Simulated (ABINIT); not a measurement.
# Geometry relaxation of HfN (part 2 of 2)

Continued. System: HfN (Fm-3m, 2 atoms in the cell). Method: Kohn-Sham DFT of a periodic cell, LDA, PseudoDojo NC SR LDA v0.4.1 standard, no spin polarisation (ABINIT 10.8.3); cutoff 1142.88 eV, 8×8×8 k-mesh, fermi-dirac of 0.05 eV. The structure derives from an entry of the Crystallography Open Database.

Log, continued:
```
--- !BeginCycle
iteration_state: {dtset: 1, itime: 3, icycle: 1, }
solver: {iscf: 7, nstep: 80, nline: 4, wfoptalg: 0, }
tolerances: {tolvrs: 1.00E-12, }
...

     iter   Etot(hartree)      deltaE(h)  residm     vres2
 ETOT  1  -66.962637190435    -6.696E+01 2.828E-04 5.034E-01
 ETOT  2  -66.962648568962    -1.138E-05 2.953E-05 2.509E-01
 ETOT  3  -66.962674768423    -2.620E-05 1.535E-05 8.939E-02
 ETOT  4  -66.962687752487    -1.298E-05 3.057E-05 1.168E-04
 ETOT  5  -66.962687766763    -1.428E-08 4.967E-06 5.666E-07
 ETOT  6  -66.962687766820    -5.717E-11 5.593E-06 2.366E-09
 ETOT  7  -66.962687766819     9.663E-13 1.790E-06 2.005E-11
 ETOT  8  -66.962687766823    -3.908E-12 2.127E-06 4.048E-14

 At SCF step    8       vres2   =  4.05E-14 < tolvrs=  1.00E-12 =>converged.

 Cartesian components of stress tensor (hartree/bohr^3)
  sigma(1 1)= -3.36579896E-06  sigma(3 2)=  0.00000000E+00
  sigma(2 2)= -3.36579896E-06  sigma(3 1)=  0.00000000E+00
  sigma(3 3)= -3.36579896E-06  sigma(2 1)=  0.00000000E+00

--- !ResultsGS
iteration_state: {dtset: 1, itime: 3, icycle: 1, }
comment   : Summary of ground state results
lattice_vectors:
- [  0.0000000,   4.2024085,   4.2024085, ]
- [  4.2024085,   0.0000000,   4.2024085, ]
- [  4.2024085,   4.2024085,   0.0000000, ]
lattice_lengths: [   5.94310,    5.94310,    5.94310, ]
lattice_angles: [ 60.000,  60.000,  60.000, ] # degrees, (23, 13, 12)
lattice_volume:   1.4843106E+02
convergence: {deltae: -3.908E-12, res2:  4.048E-14, residm:  2.127E-06, diffor: null, }
etotal    :  -6.69626878E+01
entropy   :   0.00000000E+00
fermie    :   5.23856839E-01
cartesian_stress_tensor: # hartree/bohr^3
- [ -3.36579896E-06,   0.00000000E+00,   0.00000000E+00, ]
- [  0.00000000E+00,  -3.36579896E-06,   0.00000000E+00, ]
- [  0.00000000E+00,   0.00000000E+00,  -3.36579896E-06, ]
pressure_GPa:   9.9025E-02
xred      :
- [  0.0000E+00,   0.0000E+00,   0.0000E+00, Hf]
- [  5.0000E-01,   5.0000E-01,   5.0000E-01,  N]
cartesian_forces: # hartree/bohr
- [ -0.00000000E+00,  -0.00000000E+00,  -0.00000000E+00, ]
- [ -0.00000000E+00,  -0.00000000E+00,  -0.00000000E+00, ]
force_length_stats: {min:   0.00000000E+00, max:   0.00000000E+00, mean:   0.00000000E+00, }
...

 Integrated electronic density in atomic spheres:
 ------------------------------------------------
 Atom  Sphere_radius  Integrated_density
    1        2.00000          8.53134034
    2        2.00000          5.31842924

---OUTPUT-----------------------------------------------------------------------

 Cartesian coordinates (xcart) [bohr]
  0.00000000000000E+00  0.00000000000000E+00  0.00000000000000E+00
  4.20240846311528E+00  4.20240846311528E+00  4.20240846311528E+00
 Reduced coordinates (xred)
  0.00000000000000E+00  0.00000000000000E+00  0.00000000000000E+00
  5.00000000000000E-01  5.00000000000000E-01  5.00000000000000E-01
 Cartesian forces (fcart) [Ha/bohr]; max,rms= 0.00000E+00 0.00000E+00 (free atoms)
 -0.00000000000000E+00 -0.00000000000000E+00 -0.00000000000000E+00
 -0.00000000000000E+00 -0.00000000000000E+00 -0.00000000000000E+00
 Gradient of E wrt nuclear positions in reduced coordinates (gred)
  0.00000000000000E+00  0.00000000000000E+00  0.00000000000000E+00
  0.00000000000000E+00  0.00000000000000E+00  0.00000000000000E+00
 Scale of Primitive Cell (acell) [bohr]
  5.94310304316910E+00  5.94310304316910E+00  5.94310304316910E+00
 Real space primitive translations (rprimd) [bohr]
  0.00000000000000E+00  4.20240846311528E+00  4.20240846311528E+00
  4.20240846311528E+00  0.00000000000000E+00  4.20240846311528E+00
  4.20240846311528E+00  4.20240846311528E+00  0.00000000000000E+00
 Unitary Cell Volume (ucvol) [Bohr^3]=  1.48431057941566E+02
 Angles (23,13,12)= [degrees]
  6.00000000000000E+01  6.00000000000000E+01  6.00000000000000E+01
 Lengths [Bohr]
  5.94310304316910E+00  5.94310304316910E+00  5.94310304316910E+00
 Stress tensor in cartesian coordinates (strten) [Ha/bohr^3]
 -3.36579895617375E-06  0.00000000000000E+00  0.00000000000000E+00
  0.00000000000000E+00 -3.36579895617375E-06  0.00000000000000E+00
  0.00000000000000E+00  0.00000000000000E+00 -3.36579895617722E-06
 Total energy (etotal) [Ha]= -6.69626877668231E+01

 Difference of energy with previous step (new-old):
           Absolute (Ha)=-2.34974E-05
           Relative     =-3.50904E-07

--- Iteration: ( 4/50) Internal Cycle: (1/1)
--------------------------------------------------------------------------------

---SELF-CONSISTENT-FIELD CONVERGENCE--------------------------------------------

--- !BeginCycle
iteration_state: {dtset: 1, itime: 4, icycle: 1, }
solver: {iscf: 7, nstep: 80, nline: 4, wfoptalg: 0, }
tolerances: {tolvrs: 1.00E-12, }
...

     iter   Etot(hartree)      deltaE(h)  residm     vres2
 ETOT  1  -66.962687691957    -6.696E+01 1.681E-07 1.537E-03
 ETOT  2  -66.962687726219    -3.426E-08 1.168E-07 7.709E-04
 ETOT  3  -66.962687807194    -8.098E-08 3.730E-08 2.710E-04
 ETOT  4  -66.962687846555    -3.936E-08 7.963E-08 3.542E-07
 ETOT  5  -66.962687846599    -4.383E-11 2.308E-08 1.671E-09
 ETOT  6  -66.962687846600    -1.094E-12 5.119E-08 7.675E-12
 ETOT  7  -66.962687846598     1.677E-12 1.540E-08 7.521E-14

 At SCF step    7       vres2   =  7.52E-14 < tolvrs=  1.00E-12 =>converged.

 Cartesian components of stress tensor (hartree/bohr^3)
  sigma(1 1)=  2.38664195E-08  sigma(3 2)=  0.00000000E+00
  sigma(2 2)=  2.38664195E-08  sigma(3 1)=  0.00000000E+00
  sigma(3 3)=  2.38664195E-08  sigma(2 1)=  0.00000000E+00

--- !ResultsGS
iteration_state: {dtset: 1, itime: 4, icycle: 1, }
comment   : Summary of ground state results
lattice_vectors:
- [  0.0000000,   4.2028584,   4.2028584, ]
- [  4.2028584,   0.0000000,   4.2028584, ]
- [  4.2028584,   4.2028584,   0.0000000, ]
lattice_lengths: [   5.94374,    5.94374,    5.94374, ]
lattice_angles: [ 60.000,  60.000,  60.000, ] # degrees, (23, 13, 12)
lattice_volume:   1.4847874E+02
convergence: {deltae:  1.677E-12, res2:  7.521E-14, residm:  1.540E-08, diffor: null, }
etotal    :  -6.69626878E+01
entropy   :   0.00000000E+00
fermie    :   5.23680564E-01
cartesian_stress_tensor: # hartree/bohr^3
- [  2.38664195E-08,   0.00000000E+00,   0.00000000E+00, ]
- [  0.00000000E+00,   2.38664195E-08,   0.00000000E+00, ]
- [  0.00000000E+00,   0.00000000E+00,   2.38664195E-08, ]
pressure_GPa:  -7.0217E-04
xred      :
- [  0.0000E+00,   0.0000E+00,   0.0000E+00, Hf]
- [  5.0000E-01,   5.0000E-01,   5.0000E-01,  N]
cartesian_forces: # hartree/bohr
- [ -0.00000000E+00,  -0.00000000E+00,  -0.00000000E+00, ]
- [ -0.00000000E+00,  -0.00000000E+00,  -0.00000000E+00, ]
force_length_stats: {min:   0.00000000E+00, max:   0.00000000E+00, mean:   0.00000000E+00, }
...

 Integrated electronic density in atomic spheres:
 ------------------------------------------------
 Atom  Sphere_radius  Integrated_density
    1        2.00000          8.53174549
    2        2.00000          5.31856522

---OUTPUT-----------------------------------------------------------------------

 Cartesian coordinates (xcart) [bohr]
  0.00000000000000E+00  0.00000000000000E+00  0.00000000000000E+00
  4.20285839488521E+00  4.20285839488521E+00  4.20285839488521E+00
 Reduced coordinates (xred)
  0.00000000000000E+00  0.00000000000000E+00  0.00000000000000E+00
  5.00000000000000E-01  5.00000000000000E-01  5.00000000000000E-01
 Cartesian forces (fcart) [Ha/bohr]; max,rms= 0.00000E+00 0.00000E+00 (free atoms)
 -0.00000000000000E+00 -0.00000000000000E+00 -0.00000000000000E+00
 -0.00000000000000E+00 -0.00000000000000E+00 -0.00000000000000E+00
 Gradient of E wrt nuclear positions in reduced coordinates (gred)
  0.00000000000000E+00  0.00000000000000E+00  0.00000000000000E+00
  0.00000000000000E+00  0.00000000000000E+00  0.00000000000000E+00
 Scale of Primitive Cell (acell) [bohr]
  5.94373934278028E+00  5.94373934278028E+00  5.94373934278028E+00
 Real space primitive translations (rprimd) [bohr]
  0.00000000000000E+00  4.20285839488521E+00  4.20285839488521E+00
  4.20285839488521E+00  0.00000000000000E+00  4.20285839488521E+00
  4.20285839488521E+00  4.20285839488521E+00  0.00000000000000E+00
 Unitary Cell Volume (ucvol) [Bohr^3]=  1.48478738455977E+02
 Angles (23,13,12)= [degrees]
  6.00000000000000E+01  6.00000000000000E+01  6.00000000000000E+01
 Lengths [Bohr]
  5.94373934278028E+00  5.94373934278028E+00  5.94373934278028E+00
 Stress tensor in cartesian coordinates (strten) [Ha/bohr^3]
  2.38664195385818E-08  0.00000000000000E+00  0.00000000000000E+00
  0.00000000000000E+00  2.38664195420513E-08  0.00000000000000E+00
  0.00000000000000E+00  0.00000000000000E+00  2.38664195489902E-08
 Total energy (etotal) [Ha]= -6.69626878465980E+01

 Difference of energy with previous step (new-old):
           Absolute (Ha)=-7.97749E-08
           Relative     =-1.19133E-09

 At Broyd/MD step   4, gradients are converged :
  max grad (force/stress) = 2.3866E-06 < tolmxf= 2.0000E-05 ha/bohr (free atoms)

================================================================================

 ----iterations are completed or convergence reached----

 Mean square residual over all n,k,spin=   40.870E-12; max=  15.399E-09
 reduced coordinates (array xred) for    2 atoms
       0.000000000000      0.000000000000      0.000000000000
       0.500000000000      0.500000000000      0.500000000000
 rms dE/dt=  0.0000E+00; max dE/dt=  0.0000E+00; dE/dt below (all hartree)
    1       0.000000000000      0.000000000000      0.000000000000
    2       0.000000000000      0.000000000000      0.000000000000

 cartesian coordinates (angstrom) at end:
    1      0.00000000000000     0.00000000000000     0.00000000000000
    2      2.22405688171679     2.22405688171679     2.22405688171679

 cartesian forces (hartree/bohr) at end:
    1     -0.00000000000000    -0.00000000000000    -0.00000000000000
    2     -0.00000000000000    -0.00000000000000    -0.00000000000000
 frms,max,avg= 0.0000000E+00 0.0000000E+00   0.000E+00  0.000E+00  0.000E+00 h/b

 cartesian forces (eV/Angstrom) at end:
    1     -0.00000000000000    -0.00000000000000    -0.00000000000000
    2     -0.00000000000000    -0.00000000000000    -0.00000000000000
 frms,max,avg= 0.0000000E+00 0.0000000E+00   0.000E+00  0.000E+00  0.000E+00 e/A
 length scales=  5.943739342780  5.943739342780  5.943739342780 bohr
              =  3.145291405613  3.145291405613  3.145291405613 angstroms
 Fermi (or HOMO) energy (hartree) =   0.52368   Average Vxc (hartree)=  -0.50764
 Eigenvalues (hartree) for nkpt=  29  k points:
 kpt#   1, nband= 13, wtk=  0.00195, kpt=  0.0000  0.0000  0.0000 (reduced coord)
  -1.77321   -0.61089   -0.61089   -0.61089   -0.12065    0.41343    0.41343    0.41343
   0.50837    0.50837    0.50837    0.59854    0.59854
      occupation numbers for kpt#   1
   2.00000    2.00000    2.00000    2.00000    2.00000    2.00000    2.00000    2.00000
   1.99952    1.99952    1.99952    0.00000    0.00000
 prteigrs : prtvol=0 or 1, do not print more k-points.

--- !EnergyTerms
iteration_state     : {dtset: 1, itime: 4, icycle: 1, }
comment             : Components of total free energy in Hartree
kinetic             :  2.18489748614802E+01
hartree             :  6.53611625942778E+00
xc                  : -1.73199784458428E+01
Ewald energy        : -5.38686741033812E+01
psp_core            :  3.11953707259137E+00
local_psp           : -2.87476849252743E+01
non_local_psp       :  1.46928022162757E+00
internal            : -6.69624290593714E+01
'-kT*entropy'       : -2.58787226634194E-04
total_energy        : -6.69626878465980E+01
total_energy_eV     : -1.82214756306284E+03
band_energy         : -5.08689171268084E+00
...

 Cartesian components of stress tensor (hartree/bohr^3)
  sigma(1 1)=  2.38664195E-08  sigma(3 2)=  0.00000000E+00
  sigma(2 2)=  2.38664195E-08  sigma(3 1)=  0.00000000E+00
  sigma(3 3)=  2.38664195E-08  sigma(2 1)=  0.00000000E+00

-Cartesian components of stress tensor (GPa)         [Pressure= -7.0217E-04 GPa]
- sigma(1 1)=  7.02174305E-04  sigma(3 2)=  0.00000000E+00
- sigma(2 2)=  7.02174305E-04  sigma(3 1)=  0.00000000E+00
- sigma(3 3)=  7.02174306E-04  sigma(2 1)=  0.00000000E+00

== END DATASET(S) ==============================================================
================================================================================

 -outvars: echo values of variables after computation  --------
            acell      5.9437393428E+00  5.9437393428E+00  5.9437393428E+00 Bohr
           etotal     -6.6962687847E+01
            fcart     -0.0000000000E+00 -0.0000000000E+00 -0.0000000000E+00
                      -0.0000000000E+00 -0.0000000000E+00 -0.0000000000E+00
            rprim      0.0000000000E+00  7.0710678119E-01  7.0710678119E-01
                       7.0710678119E-01  0.0000000000E+00  7.0710678119E-01
                       7.0710678119E-01  7.0710678119E-01  0.0000000000E+00
           strten      2.3866419539E-08  2.3866419542E-08  2.3866419549E-08
                       0.0000000000E+00  0.0000000000E+00  0.0000000000E+00
           xangst      0.0000000000E+00  0.0000000000E+00  0.0000000000E+00
                       2.2240568817E+00  2.2240568817E+00  2.2240568817E+00
             xred      0.0000000000E+00  0.0000000000E+00  0.0000000000E+00
                       5.0000000000E-01  5.0000000000E-01  5.0000000000E-01
 Calculation completed.
```

Trajectory as extended XYZ (Å, eV, eV/Å), 4 frames, from step=0 to step=3:
```
2
Lattice="0.0000 2.2560 2.2560 2.2560 0.0000 2.2560 2.2560 2.2560 0.0000" Properties=species:S:1:pos:R:3:forces:R:3 step=0 energy=-1822.10981
Hf    0.0000    0.0000    0.0000    0.0000   0.0000   0.0000
N     2.2560    2.2560    2.2560    0.0000   0.0000   0.0000
2
Lattice="0.0000 2.2281 2.2281 2.2281 0.0000 2.2281 2.2281 2.2281 0.0000" Properties=species:S:1:pos:R:3:forces:R:3 step=1 energy=-1822.14692
Hf    0.0000    0.0000    0.0000    0.0000   0.0000   0.0000
N     2.2281    2.2281    2.2281    0.0000   0.0000   0.0000
2
Lattice="0.0000 2.2238 2.2238 2.2238 0.0000 2.2238 2.2238 2.2238 0.0000" Properties=species:S:1:pos:R:3:forces:R:3 step=2 energy=-1822.14756
Hf    0.0000    0.0000    0.0000    0.0000   0.0000   0.0000
N     2.2238    2.2238    2.2238    0.0000   0.0000   0.0000
2
Lattice="0.0000 2.2241 2.2241 2.2241 0.0000 2.2241 2.2241 2.2241 0.0000" Properties=species:S:1:pos:R:3:forces:R:3 step=3 energy=-1822.14756
Hf    0.0000    0.0000    0.0000    0.0000   0.0000   0.0000
N     2.2241    2.2241    2.2241    0.0000   0.0000   0.0000
```

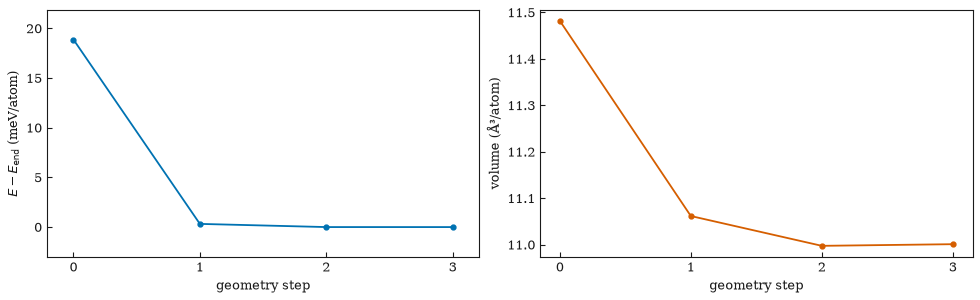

**Figure 1.** Progress of the relaxation, step by step (steps are counted from 0).

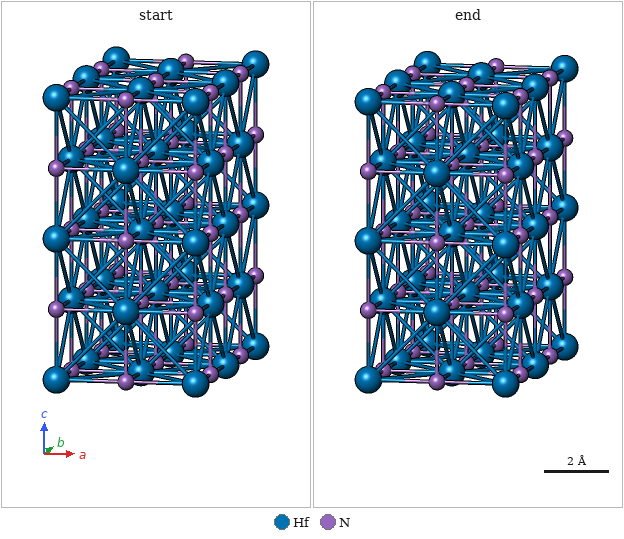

**Figure 2.** Before (left) and after (right) the relaxation, at one scale (ball-and-stick view of the cell 4 times as large as that of the calculation, set on its symmetry axes, repeated 1 × 2 × 2, seen slightly off an axis). The energy falls by 18.9 meV per atom in 3 geometry steps. All forces vanish by symmetry, so only the cell relaxes. The atoms keep their places relative to the cell (all moves are under 0.005 Å). Cell: a = b = c 4.512 → 4.448 Å (−1.4 %). Volume −4.2 %. Distances before and after: Hf1–Hf1 3.190 → 3.145 Å, Hf1–N2 2.256 → 2.224 Å. The space group stays Fm-3m (No. 225). (Atoms are counted from 1 in the order of the input.)

This output came from the following input.

Input file:
```
# Pseudopotentials
pp_dirpath "./"
pseudos "Hf.upf, N.upf"

# Structure
acell 3.1904657967 3.1904657967 3.1904657967 Angstrom
rprim
     0.0000000000     0.7071067812     0.7071067812
     0.7071067812     0.0000000000     0.7071067812
     0.7071067812     0.7071067812     0.0000000000
ntypat 2
znucl 72 7
natom 2
typat 1 2
chkprim 0
chksymtnons 0
tolsym 1.0e-6
xred
            0.0            0.0            0.0
            1/2            1/2            1/2

# Plane-wave basis
ecut 42.0
ecutsm 0.5

# k points
kptopt 1
ngkpt 8 8 8
nshiftk 1
shiftk 0.0 0.0 0.0

# Exchange and correlation
ixc 7

# Bands and occupations
nband 13
occopt 3
tsmear 0.05 eV

# SCF cycle
nstep 80
tolvrs 1.0e-12

# Output
iomode 3
prteig 0
prtebands 0
prtwf 0
prtden 0

# Relaxation
ionmov 2
optcell 2
ntime 50
tolmxf 2.0e-5
dilatmx 1.08
```

Command:
```bash
abinit run.abi > log 2>&1
```

Results in brief:

- outcome: converged
- space group (tolerance 0.01 Å): Fm-3m (225)
- electrons treated: 17
- free energy: −1822.1476 eV
- Fermi energy: 14.250 eV
- gap on the k-point mesh: none (metallic)
- pressure: 0.00 GPa
- final volume: 22.00 Å³
- largest force (length of the vector) at the end: under 0.001 eV/Å
- final cell: a = 3.145 Å, b = 3.145 Å, c = 3.145 Å, α = 60.00°, β = 60.00°, γ = 60.00°
- hardware: 1 thread of Arm Neoverse V2, 24 GiB of memory available, shared host

Remarks:

Spin–orbit coupling is left out, which matters for Hf. The cell holds an odd number of electrons but the run has no spin polarisation.
